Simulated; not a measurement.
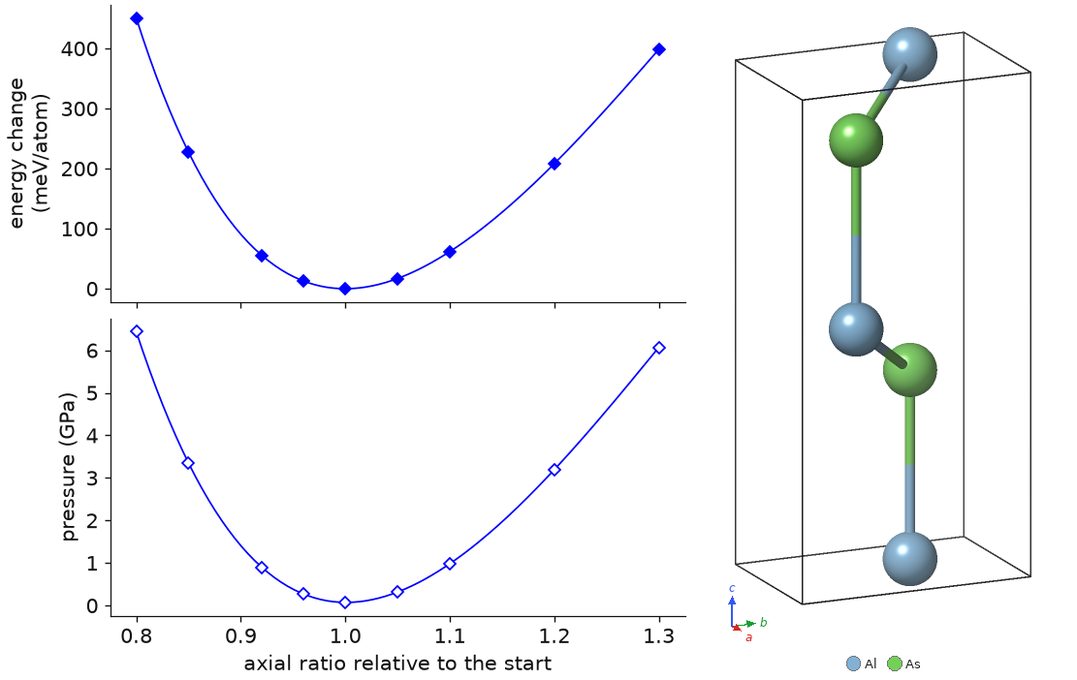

The plot gives the computed energy change and pressure against relative axial ratio for AlAs, space group P6_3mc (No. 186). The cell is drawn beside the plot.

Starting cell:
```
CELL_PARAMETERS angstrom
4.00239 0.00000 0.00000
-2.00120 3.46617 0.00000
0.00000 0.00000 6.57780
ATOMIC_POSITIONS crystal
Al 0.33333 0.66667 0.00068
Al 0.66667 0.33333 0.50068
As 0.33333 0.66667 0.37532
As 0.66667 0.33333 0.87532
```

Method: deformation of a crystal at fixed volume, lengths along the axis scaled against those across it, fractional coordinates fixed, by plane-wave density functional theory with PAW datasets, free energies less that of the undisturbed cell, pressure positive in compression; scalar-relativistic. Level: PBEsol, no spin polarisation.

- wave cutoff: 420 eV
- k mesh: 12×12×6
- occupations: Gaussian
- smearing width: 0.05 eV
- k shift: (0, 0, 0) (mesh steps)
- start: as given
- path: axial
- axis direction: (0, 0, 1) (Cartesian unit vector)

At which relative axial ratio is the energy change least?

The lowest computed point is at relative axial ratio 1.00 (0 meV/atom).

How does the pressure vary with relative axial ratio?

It goes from 6.436 GPa at relative axial ratio 0.80 to 6.069 GPa at 1.30, not monotonically, with a low of 0.073 GPa at 1.00.

Caveats: gap closes along the scan on a mesh chosen for the insulator; reference crystal is not relaxed; the atomic fractions, and in a volume scan the shape, are frozen while scaling, which makes layered, chain and framework solids too stiff.

Run times: 9 of the runs behind this (PBEsol single point; inputs of 4 atoms) took 9.2 to 14 s of wall time each (median 10 s), on one thread of Intel Xeon Platinum 8375C (Ice Lake). Launch command: `dft run input.yaml --threads 1 --pin off --max-ram 2560MiB --backend cpu --events-out ev --progress --plain --runs-dir out`. The hosts were shared with other jobs. The program was a development build.
